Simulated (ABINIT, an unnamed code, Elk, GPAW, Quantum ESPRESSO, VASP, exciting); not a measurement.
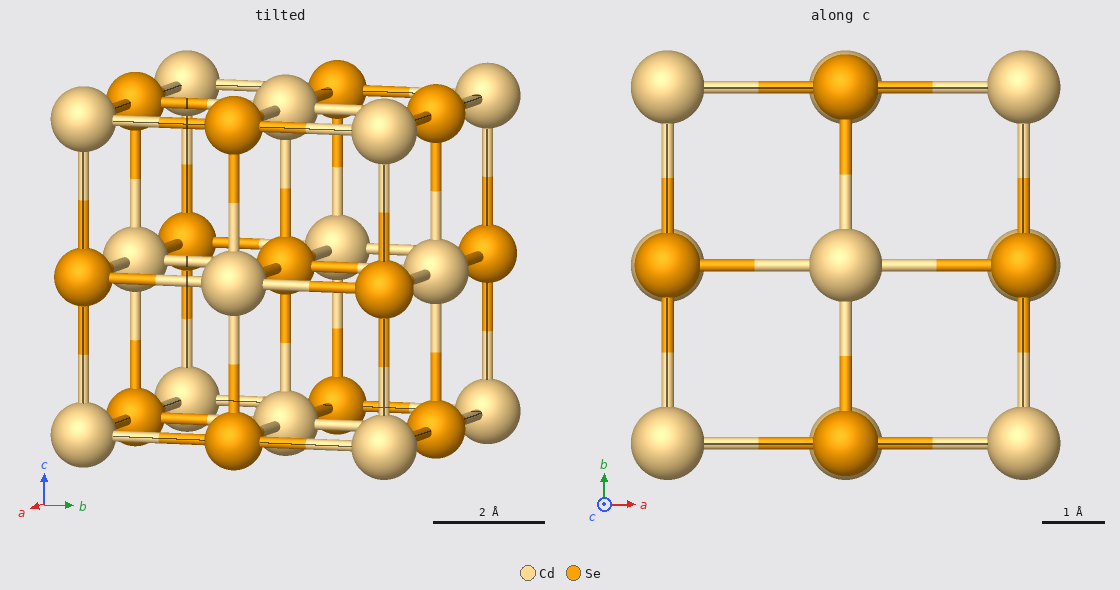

CdSe, rock salt (NaCl type), space group Fm-3m (No. 225), a = 5.748 Å, b = 5.748 Å, c = 5.748 Å, α = 90.00°, β = 90.00°, γ = 90.00° (23.74 Å³/atom). A ball-and-stick picture of a crystal structure, seen slightly off an axis and along the c axis. The parallelepiped is the conventional unit cell. The cell is a structure listed in the Materials Project. Other forms of this composition are known.

The cell was scaled uniformly, at fixed shape and fractional positions, in eight programs or potential sets. Alike in all runs: functional PBE; k mesh 8 × 8 × 8 on the run's cell of 2 atoms; occupations fermi-dirac, width 0.05 eV; no spin polarisation; no spin-orbit coupling.

Energies from Quantum ESPRESSO (SSSP 1.3 efficiency):

| volume (Å³/atom) | E − E(lowest point) (meV/atom) |
| --- | --- |
| 22.314 | 15.88 |
| 22.788 | 6.33 |
| 23.263 | 1.20 |
| 23.738 | 0.00 |
| 24.213 | 2.28 |
| 24.687 | 7.69 |
| 25.162 | 15.89 |

What equilibrium volume and bulk modulus do these points give?

Answer. V0 = 23.66 Å³/atom (a0 = 5.741 Å), B0 = 60.0 GPa and B0′ = 4.7. V0 lies 0.3 % below the volume of the cell as given.

The same fit in all programs:

```tsv
program	V0 (Å³/atom)	a0 (Å)	B0 (GPa)	B0′
Quantum ESPRESSO (SSSP 1.3 efficiency)	23.66	5.741	60.0	4.7
Elk (all-electron)	23.61	5.738	59.8	4.7
exciting (all-electron)	23.60	5.737	59.8	4.5
unnamed code (unnamed-code PAW soft_1)	23.62	5.738	59.7	4.8
GPAW (PAW data 1.2.1)	?	?	?	?
unnamed-code LAPW (all-electron)	23.61	5.738	59.8	4.8
VASP (PBE potentials, release 64 Cd, Se)	23.74	5.748	59.7	4.8
ABINIT (JTH PAW PBE v2.0)	23.62	5.739	59.8	4.8
```

Estimate the row of GPAW (PAW data 1.2.1).

Answer. V0 = 23.54 Å³/atom, a0 = 5.732 Å, B0 = 60.2 GPa and B0′ = 4.8. The other rows span 23.60 to 23.74 Å³/atom and 59.7 to 60.0 GPa.

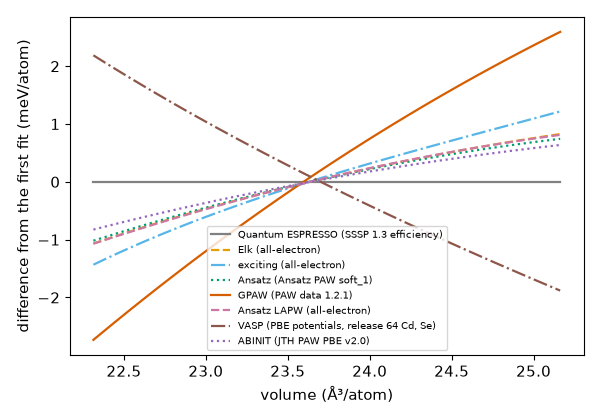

Each fitted curve, counted from its own minimum, less that of Quantum ESPRESSO (SSSP 1.3 efficiency). With one functional throughout, the spread comes from potentials, basis sets and numerical settings; B0′ is uncertain by a few tenths over so narrow a range.

Wall times with 2 atoms in the input, where recorded: PBE equation of state in the unnamed code (2 runs), 9.2 to 62 s each on one thread. The hosts were shared, and the unnamed code was a development build. Quantum ESPRESSO was version 7.5.
